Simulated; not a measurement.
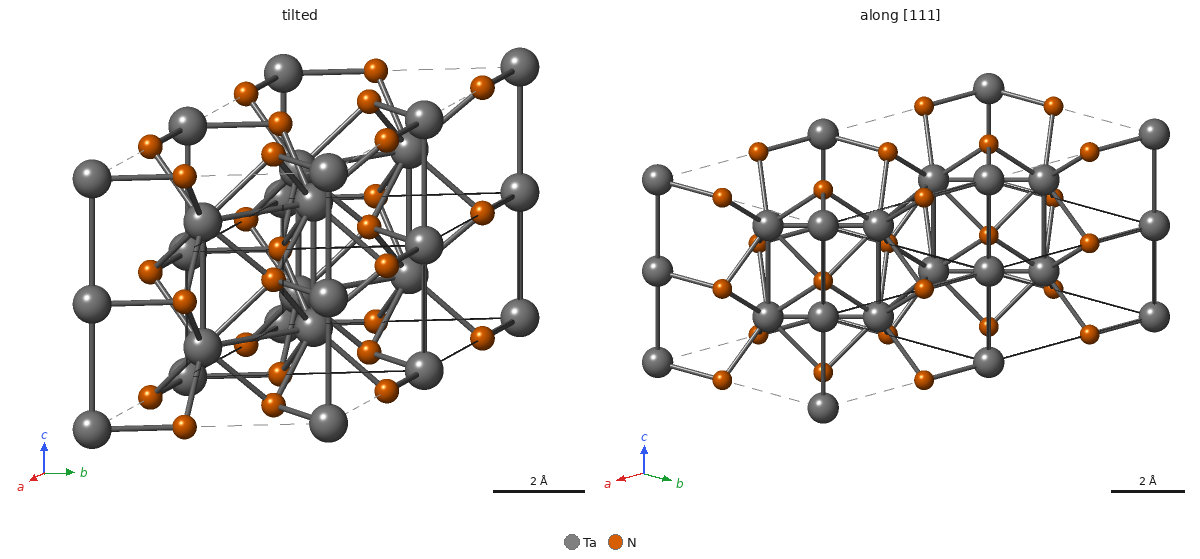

The image is a ball-and-stick drawing of a crystal, viewed slightly off an axis and along [111]. One conventional unit cell is drawn solid; the view covers 2×1×2 cells. Cell: a = 5.282 Å, b = 5.282 Å, c = 2.869 Å, α = 90.00°, β = 90.00°, γ = 120.00°.

Characterise what is shown.

- The structure is one of TaN.
- Its lattice is primitive hexagonal, its space group P-62m (No. 189).
- Cell content 3 Ta, 3 N; Z = 3.
- Around each N lie five Ta at about 2.1 to 2.2 Å. Ta takes two kinds of site: 2d with six N and five Ta (about 2.2 Å to N, 2.9 to 3.0 Å to Ta); 1a with three N and two Ta in a distorted trigonal bipyramidal arrangement (about 2.1 Å to N, 2.9 Å to Ta). Some metal-metal contacts may not be counted.
- The bonds build a three-dimensional framework.

The initial geometry was a structure based on an entry of the Crystallography Open Database. It was relaxed with the program, DFT PBEsol, scalar-relativistic, plane waves, PAW under a constraint or pressure on the cell, so some stress remains.

At this level of theory the cell isn't at rest (stretched, at -9 GPa), so its distances can differ from those at equilibrium, the more so the softer the solid.

Run time: the PBEsol cell relaxation behind this (6 atoms in its input) took 3.5 min on one thread of Arm Neoverse V2, with a peak memory of 0.49 GiB. The command was `dft run input.yaml --threads 1 --pin off --max-ram 2560MiB --backend cpu --events-out ev --progress --plain --runs-dir out`. The host was shared with other jobs. The program was a development build.
